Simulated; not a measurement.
# Single-point calculation of LaBi

LaBi (Fm-3m, 2 atoms in the cell), computed with DFT PBE, scalar-relativistic, plane waves, PAW, no spin polarisation.

The structure derives from an entry of the Crystallography Open Database. Figures and captions count atoms from 1; the log counts them from 0 in places.

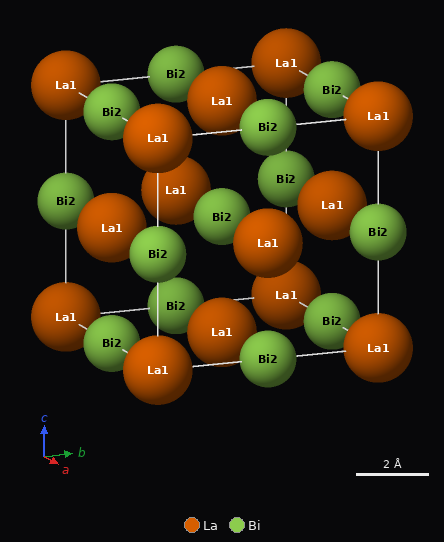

**Figure 1.** The structure (spheres-only view of the cell 4 times as large as that of the calculation, set on its symmetry axes, seen slightly off an axis; atoms are numbered from 1 in the order of the input).

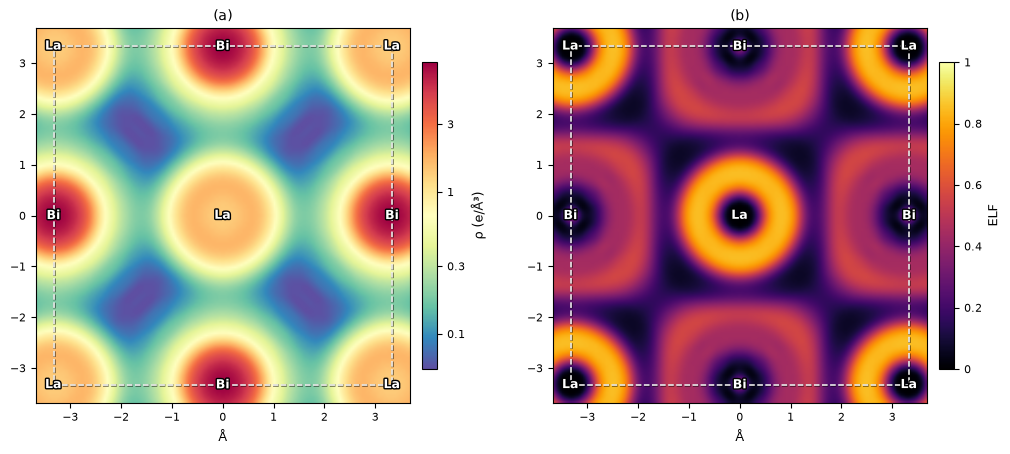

**Figure 2.** (a) valence charge density (pseudo); (b) ELF on the (001) plane of the conventional cell. Atoms in the plane: La and Bi. La–Bi (3.33 Å): the density is about 0.19 e/Å³ at the midpoint; the ELF peaks at about 0.50 in the valence shell of Bi, 1.4 Å from its nucleus, and drops to about 0.20 between the two atoms; no localised pair between them. Away from the nuclei the density in this plane falls to 0.06 e/Å³ at its lowest. The strong features right at La lie inside the PAW spheres (semicore, d or f shells) and say nothing about bonding. In a PAW calculation such maps are meaningful between the atoms, not at the nuclei.

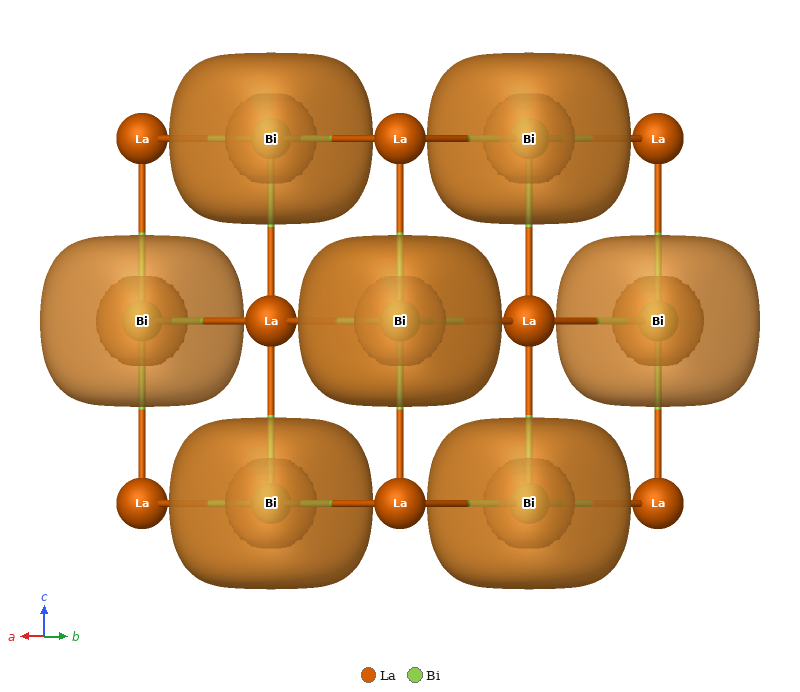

**Figure 3.** Isosurface of the ELF at 0.4 (orange), seen along [110]. Only the valence region is drawn (cores and ρ < 0.01 e/Å³ removed). Sticks mark near contacts. The outline is the cell set on symmetry axes. Along the contacts the grid gives the following. La–Bi (3.33 Å): the ELF peaks at about 0.50 in the valence shell of Bi, 1.4 Å from its nucleus, and drops to about 0.20 between the two atoms (no shared electron pair).

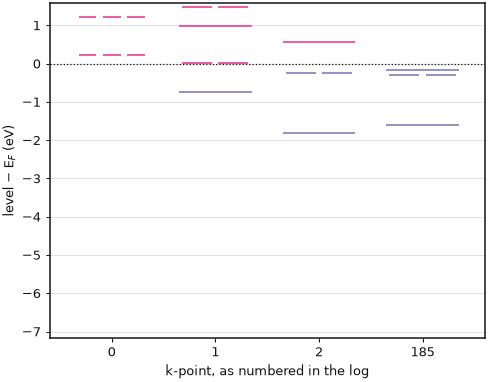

**Figure 4.** Kohn–Sham levels near the Fermi level (dotted) at the few k-points that the log prints; levels within 0.02 eV of each other stand side by side. The system is metallic on the full mesh.

The input that produced these results follows, with the program's output.

### Input file
```yaml
crystal:
  lattice:
    - [4.7098372728, 0.0, 0.0]
    - [0.0, 4.7098372728, 0.0]
    - [2.3549186364, 2.3549186364, 3.3303578739]
  atoms:
    - { symbol: La, position: [0.0, 0.0, 0.0] }
    - { symbol: Bi, position: [0.5, 0.5, 0.0] }
basis:
  ecutwfc: 420
kpoints:
  mp_grid: { grid: [8, 8, 10] }
hamiltonian:
  xc: pbe
scf:
  occupations: { method: gaussian, width: 0.1 }
output:
  forces: true
  stress: true
  eigenvalues: true
  write_density: true
  write_potential: true
  elf: true
  volumetric_format: npy
```

Launch command:
```bash
dft run input.yaml --threads 1 --pin off --max-ram 2560MiB --backend cpu --events-out ev --progress --plain --runs-dir out
```

### What the program printed
```
Warning: crystal.symmetry: narrowed to the stabiliser of the k-point mesh — unitary ops 48 → 4; excluded 44 operations that carry a point of the 8×8×10 mesh (shift [0, 0, 0]) off the mesh (the run samples exactly the mesh kpoints.mp_grid names, as under crystal.symmetry.detect: false, and its converged state has the mesh's symmetry, not the crystal's; ε∞, the Born charges and the force constants of a linear response (`dielectric:` by the response, `phonons.method: dfpt`) are averaged over those of the crystal's operations that the state keeps within a tolerance, where `mesh_tensors`, `unaveraged_element` or `gamma_mean_max_change_ev_ang2` stands beside them; a row that `dielectric.field_direction` solves alone is averaged likewise, with nothing beside; a Γ-centred mesh of equal divisions is mapped onto itself by every operation and keeps the whole group, as does a half-shifted one under kpoints.further_shifts: images)
Engine: dft, aarch64-unknown-linux-gnu
Pseudopotentials: kind: paw
Pseudopotential: La, paw, valence charge 11, recommended cutoff 420 eV (normal), La.paw
Pseudopotential: Bi, paw, valence charge 15, recommended cutoff 420 eV (normal), Bi.paw
Functional definition: PBE
  parameter kappa = 0.804
  parameter beta = 0.06672455060314922
  exchange = pbe_x(kappa = kappa, mu = beta*pi^2/3)
  correlation = pbe_c(beta = beta)
Crystal: 2 atoms, lattice volume = 73.876 Å³
Basis set: ecut = 420 eV, 1459 PW (Γ), exchange–correlation on 64×64×64 points (8 copies of the dense FFT grid, shifted against one another)
Bands: 17, of which v1, the nominal top of the filled ones, is band 13 counted from 1 (12 counted from 0)
Symmetry: 4 space group operations
k-points: 186 of 640
Non-local potential: La, projectors of the file, l = 0: 3, l = 1: 2, l = 2: 2, l = 3: 3
Non-local potential: Bi, projectors of the file, l = 0: 2, l = 1: 2, l = 2: 2, l = 3: 2
PAW form: soft (Blöchl's): semilocal exchange-correlation on the pseudo side does not see the compensation charge
PAW one-centre angular grid: La, 590 points (default); XC on 64 Gauss nodes
PAW one-centre angular grid: Bi, 590 points (default); XC on 64 Gauss nodes
Initial density: superposition of atomic densities (neutral atoms: chi_scale 0, normalization atom), corrected by the library's trained network
Initial wavefunctions: pseudopotential atomic-orbital guess
Functional: x = pbe(κ = 0.804, μ = 0.2195149727645171), c = pbe(β = 0.06672455060314922)
SCF iter   1: F=—  HF=-18648.777086 eV  |F-HF|=—  |Δ(HF+E_count)|=         —  Δρ=1.19e-3  dr2=1.80e-3  ethr=1.77e-3  ⟨swp⟩=4.1  Hψ=13101  notcnv=0
preconditioner: auto → Kerker (q_TF=auto, 2.292 Å⁻¹)  [metal: Δε(μ)=0.042 eV  Ē_g=5.196 eV  σ=0.100 eV  W_gap=0.23  n_scr=14 (ndim 8)  ℏωp=12.2 eV  f_vac=0.000  D(μ)=0.25/eV (n_scr^D=0)]
SCF iter   2: F=—  HF=-18648.777377 eV  |F-HF|=—  |Δ(HF+E_count)|=   2.90e-4  Δρ=5.74e-4  dr2=3.48e-4  ethr=6.92e-6  ⟨swp⟩=2.3  Hψ=7751  notcnv=0
SCF iter   3: F=—  HF=-18648.777438 eV  |F-HF|=—  |Δ(HF+E_count)|=   6.15e-5  Δρ=2.73e-4  dr2=8.45e-5  ethr=1.34e-6  ⟨swp⟩=2.7  Hψ=5109  notcnv=0
SCF iter   4: F=—  HF=-18648.777460 eV  |F-HF|=—  |Δ(HF+E_count)|=   2.20e-5  Δρ=8.48e-5  dr2=9.56e-6  ethr=3.25e-7  ⟨swp⟩=2.9  Hψ=5485  notcnv=0
SCF iter   5: F=—  HF=-18648.777460 eV  |F-HF|=—  |Δ(HF+E_count)|=   4.34e-7  Δρ=2.84e-5  dr2=1.04e-6  ethr=3.68e-8  ⟨swp⟩=3.0  Hψ=5116  notcnv=0
SCF iter   6: F=-18648.777460 eV  HF=-18648.777460 eV  |F-HF|=4.71e-8  |Δ(HF+E_count)|=   2.77e-7  Δρ=7.27e-6  dr2=4.44e-8  ethr=3.85e-10  ⟨swp⟩=9.7  Hψ=26710  notcnv=0
SCF 1 converged in 6 iterations: F = -18648.777460 eV  dr2 = 4.44e-8
  greatest PAW one-centre occupation: 0.986 electrons in one spin orbital (limit 2), on the Bi atom at site 1 (counted from 0), in its partial waves of l = 2
SCF converged after 6 iterations
Free energy (F): -18648.777460 eV
Harris-Foulkes:  -18648.777460 eV  (|F-HF|=4.71e-8)
Internal energy: -18648.776216 eV  (E = F + TS)
E sigma→0 (E₀):  -18648.776838 eV
Entropy (-TS):   -0.001244 eV (-0.622 meV/atom)
Fermi energy:    9.730639 eV
--- Per-component energies (eV) ---
  E_band       = -156.563261
  E_kinetic    = 494.581125
  E_local      = -1982.836407  (includes V_loc(G=0)·N_el)
  E_nonlocal   = 653.322788
  E_hartree    = 659.841167
  E_xc         = -289.462883
  E_vxc        = -290.576551  (∫ρ·V_xc dr)
  E_paw        = -16080.743608  (= ΣΔE_a)
  E_vpaw       = -350.740283  (= ΣTr[D̂ρ^β])
  E_aug_tail   = -0.000435  (compensation charges beyond the density's cutoff)
  E_ewald      = -2103.477962
  E_smearing   = -0.001244  (= −TS)
  E_closure    = -0.000000  (closes the sum)
  Σ components = -18648.777460   (vs F -18648.777460, Δ=0.00e0)
--- Forces (eV/Å), atoms counted from 1 ---
  atom   1  La    -0.00000000    -0.00000000     0.00000000
  atom   2  Bi     0.00000000     0.00000000     0.00000000
  max |Σ_I F_I| component: 9.98e-29 eV/Å
--- Stress (GPa, compression-positive) ---
       -0.006702       0.004374       0.000834
        0.004374      -0.006702       0.000834
        0.000834       0.000834      -0.002997
  P = ⅓ Tr σ = -0.0055 GPa (-0.055 kbar)
--- Band table (eV; the first three rows and the last of 186) ---
  k-point 0: bands = ["-23.1111", "-11.9205", "-11.9202", "-11.8746", "-11.8745", "-11.8743", "-6.7343", "-6.7343", "-6.7337", "-0.6153", "9.9490", "9.9491", "9.9494", "10.9594", "10.9597", "10.9597", "11.3655"]
  k-point 1: bands = ["-23.1095", "-11.9241", "-11.9199", "-11.8748", "-11.8738", "-11.8736", "-6.7527", "-6.7408", "-6.7402", "-0.5116", "8.9852", "9.7388", "9.7392", "10.7103", "11.1984", "11.1988", "11.4732"]
  k-point 2: bands = ["-23.1055", "-11.9292", "-11.9189", "-11.8756", "-11.8716", "-11.8714", "-6.7992", "-6.7583", "-6.7577", "-0.2956", "7.9060", "9.4803", "9.4807", "10.2863", "11.4409", "11.4414", "11.5410"]
  k-point 185: bands = ["-23.0963", "-11.9162", "-11.9104", "-11.8778", "-11.8649", "-11.8647", "-6.9161", "-6.8078", "-6.8077", "-0.2121", "8.1224", "9.4214", "9.4216", "9.5611", "11.5028", "11.5291", "11.5675"]
```

### Key numbers

| quantity | value |
| --- | --- |
| outcome | converged |
| space group (tolerance 0.01 Å) | Fm-3m (225) |
| electrons treated | 26 |
| free energy | −18648.7775 eV |
| Fermi energy | 9.731 eV |
| gap on the k-point mesh | none (metallic) |
| pressure | −0.01 GPa |
| largest force (length of the vector) | under 0.001 eV/Å |
| hardware | 1 thread of Arm Neoverse V2, 24 GiB of memory available, shared host |
| wall time | 15 s |
| peak memory | 0.48 GiB |

The program warns: the k-point mesh lowers the symmetry that the run can use. Spin–orbit coupling is left out, which matters for Bi.
